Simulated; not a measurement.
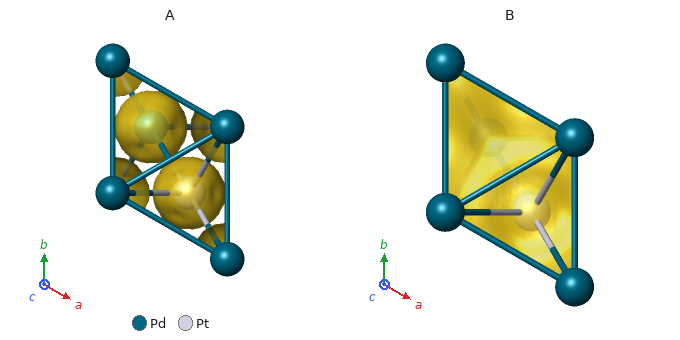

PdPt: densities of the states in two energy windows, as isosurfaces (each at a level of its own) in the conventional cell.

Space group R-3m; the calculation finds a residual pressure of about 4 GPa at this fixed cell. Spin-orbit coupling, left out here, splits and shifts the levels of such heavy elements, by tenths of an eV up to several eV. The cell comes from a database of computed structures, not from a measurement.

The calculation used an electronic-structure code, DFT PBE, scalar-relativistic, plane waves, PAW.

Core electrons are frozen (PAW), so the fields are smoothed inside the atomic spheres.

Q: The windows, about the Fermi level, are −8.9 to −5.9 eV and −0.25 to +0.25 eV. Which panel shows which?

A: Panel A: −0.25 to +0.25 eV, the states at the Fermi level, mainly Pd 4d (50 %) and Pt 5d (45 %).
Panel B: −8.9 to −5.9 eV, the lower third of the occupied valence band, mainly Pt 6s (50 %), Pt 5d (35 %) and Pd 4d (10 %).
The characters are Löwdin shares on a minimal set of atomic orbitals.

Timing: of two timed runs behind this (inputs of 2 atoms), the shorter took 6.8 s of wall time and the longer 16 s, on one thread of Intel Xeon 6975P-C (Granite Rapids). The hosts were shared, so the times are rough. The program was a development build.
